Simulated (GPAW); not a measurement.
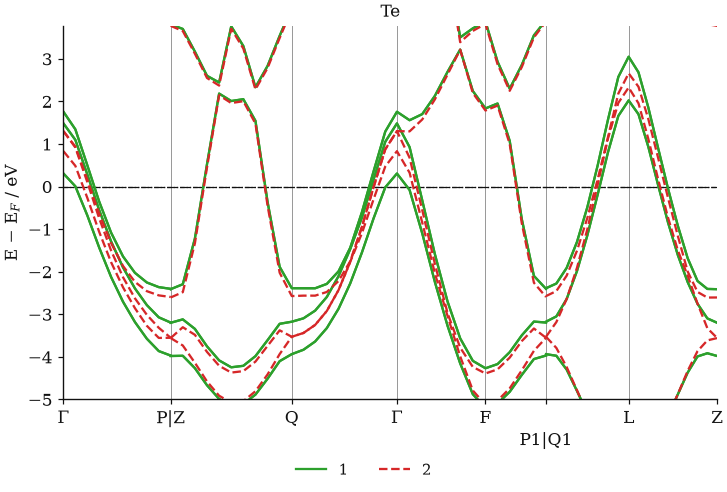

Band structures of Te, space group R-3m (No. 166), 1 atom in the primitive cell (a = 4.612 Å, c = 5.073 Å (hexagonal axes)), by two methods on the same cell. Each is counted from its own Fermi level.

### Which curve is which? The methods: PBEsol+SOC, PBEsol.

1 is PBEsol+SOC; 2 is PBEsol. PBEsol+SOC gives a metal and PBEsol gives a metal. Spin-orbit coupling splits levels that are degenerate without it.

Settings. PBEsol+SOC: PAW data sets generated in the run's folder for this functional, spin-orbit coupling, no magnetisation, 7×7×7 k mesh, 600 eV cutoff, Fermi-Dirac smearing of 0.05 eV (GPAW 26.7.0). PBEsol: PAW data sets generated in the run's folder for this functional, no spin polarisation, no spin-orbit coupling, 7×7×7 k mesh, 600 eV cutoff, Fermi-Dirac smearing of 0.05 eV (GPAW 26.7.0).

In reduced coordinates of the cell that was run, P is (0.468, −0.532, 0.468), Z is (0.5, −0.5, 0.5), Q is (0.436, 0.436, 0.436), F is (0.5, −0.5, 0), P1 is (0.532, −0.468, −0.468), Q1 is (0.564, −0.436, −0.436) and L is (0.5, 0, 0). Bands are joined in order of energy. This isn't the form of Te at room conditions, which is trigonal, of chains. PBEsol+SOC: spin-orbit coupling was added after a scalar SCF, so levels and gaps hold it while energy, forces, pressure and moments don't. PBEsol+SOC: this program's spin-orbit splittings come out too wide for heavy elements.

Time and hardware: of two timed runs behind this (PBEsol band structure), the shorter took 26 s of wall time and the longer 27 s, on one thread of Arm Neoverse N1. The hosts were shared, so the times are rough.
